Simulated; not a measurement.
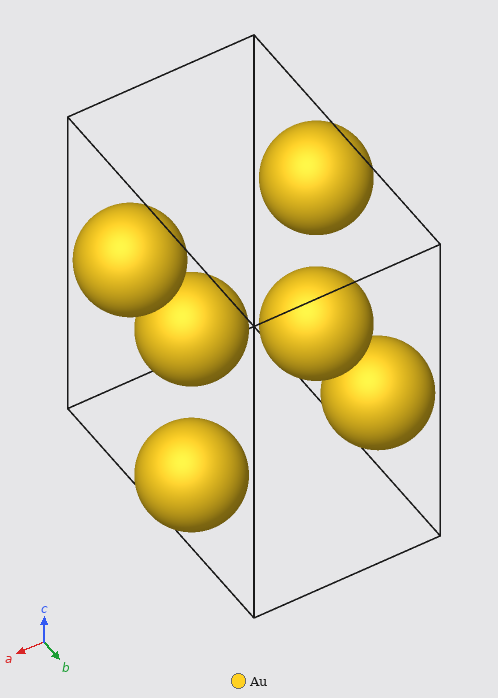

The figure gives a spheres-only picture of the atoms, viewed along [111]. The edges of the conventional unit cell are marked.

Cell dimensions are a = 2.827 Å, b = 5.112 Å, c = 4.901 Å, α = 90.00°, β = 96.44°, γ = 90.00°.

Question: Give the number of atoms in the outlined cell.

Answer: 4 (gold), counting shared atoms by their share.

Question: To which lattice type does it belong?

Answer: Base-centred monoclinic.

The structure comes from a structure listed in the Materials Project. The cell was then strained or its atoms displaced on purpose. The program was used for an electronic-structure calculation on it.

At this level of theory the cell isn't at rest (compressed, at 4 GPa), so its distances can differ from those at equilibrium, the more so the softer the solid.

The PBE single point behind this (2 atoms in its input) took 26 s of wall time on one thread (processor not recorded). The program was a development build.
